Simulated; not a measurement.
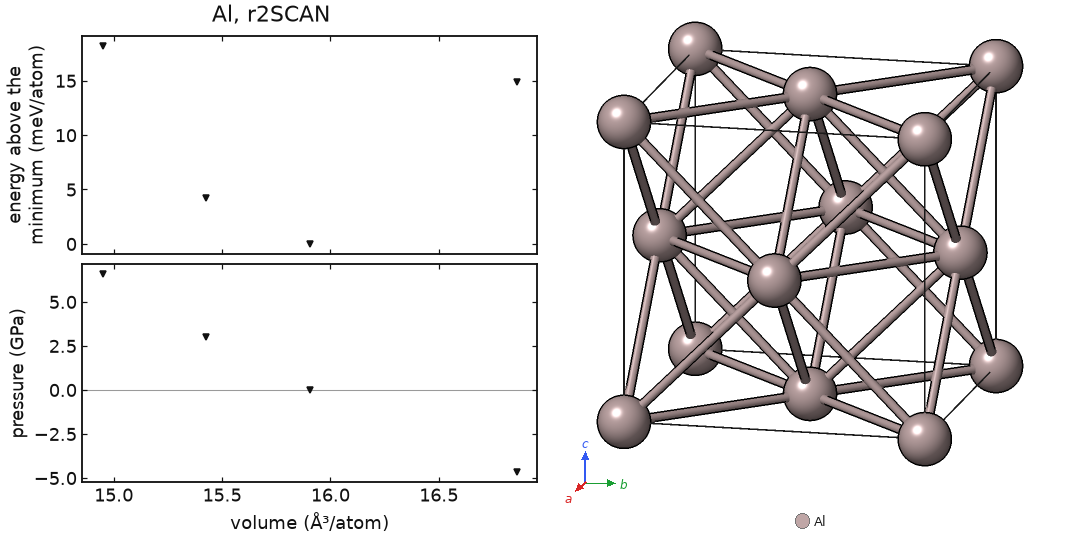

The figure shows the energy above the minimum and pressure against volume for Al, space group Fm-3m (No. 225). The conventional cell is drawn beside the plot.

Starting cell:
```xyz
1
Lattice="0.0000 1.9960 1.9960 1.9960 0.0000 1.9960 1.9960 1.9960 0.0000" Properties=species:S:1:pos:R:3 pbc="T T T"
Al    0.0000    0.0000    0.0000
```

Computed with an electronic-structure code: third-order Birch-Murnaghan fit to density functional energies at scaled volumes of the given relaxed cell, shape and atoms relaxed at each volume (as far as symmetry leaves them free); energies count from the fitted minimum; plane waves with PAW datasets, Γ-centred k mesh. Level: r2SCAN, no spin polarisation.

wave cutoff 500 eV; k mesh 18×18×18; occupations Gaussian; smearing width 0.1 eV.

The point at volume 16.381 Å³/atom is left out of the plot. What does the calculation give there?

```json
{"volume (Å³/atom)": "16.381", "energy above the minimum (meV/atom)": "4.0", "pressure (GPa)": "-2.54"}
```

Wall time of the runs, where recorded: r2SCAN single point (4 runs), 2.5 to 2.6 s each; r2SCAN cell relaxation, 14 s. They ran on one thread of Arm Neoverse V2. This isn't a like-for-like benchmark. The hosts were shared, and the program was a development build.
